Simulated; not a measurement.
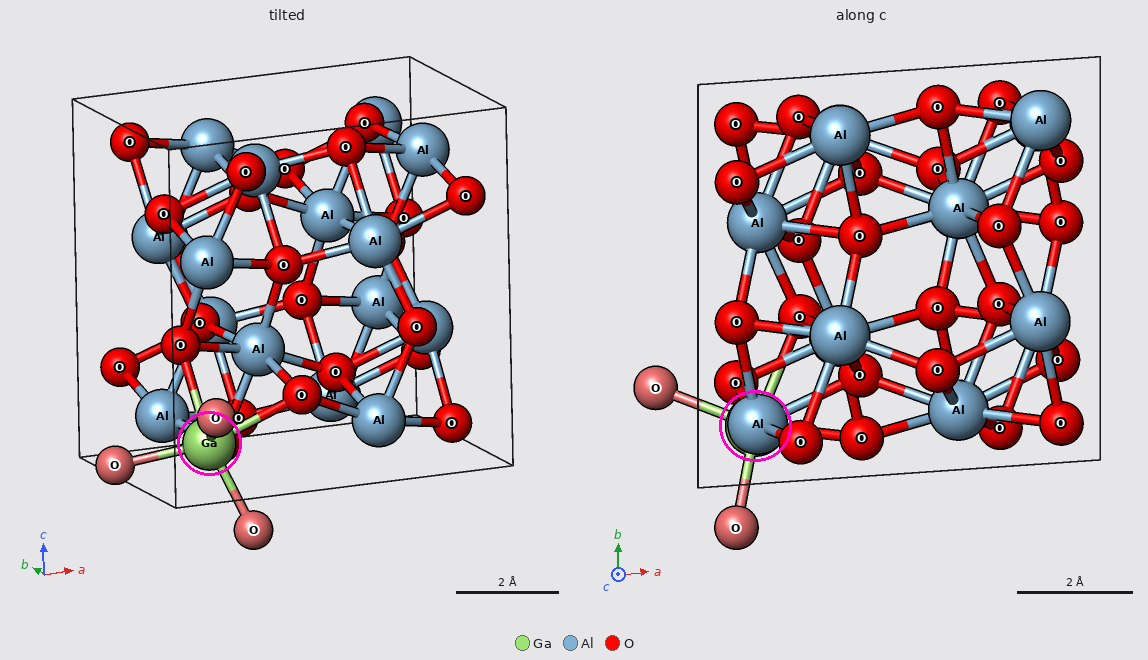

The crystal in a ball-and-stick representation, seen slightly off an axis and along the c axis. The wireframe shows the simulation cell. The neighbours of the ringed atom that lie outside the box are added in fainter colours.

Pairs joined by sticks: Al–O up to 2.36 Å, Ga–O up to 2.44 Å (cut-off distances).

The composition is Al15GaO24.

**Describe the coordination of Al.**

Each Al has six O in a distorted octahedral arrangement at about 1.9 to 2.0 Å.

**One atom is circled. What is it, and what surrounds it?**

It is the only gallium atom in the cell, bonded to six O in a distorted octahedral arrangement at about 1.9 to 2.1 Å.

**What extended units do the bonds make?**

The bonds build a three-dimensional framework.

The structure was taken from a structure listed in the Materials Project, repeated into a supercell with a point defect put in. The atoms were relaxed in a fixed cell with the program, DFT PBE, scalar-relativistic, plane waves, PAW.

Timing: the PBE relaxation behind this (40 atoms in its input) took 15 s of wall time on 8 threads of Arm Neoverse V1, with a peak memory of 0.82 GiB. The host was shared, and the program was a development build.
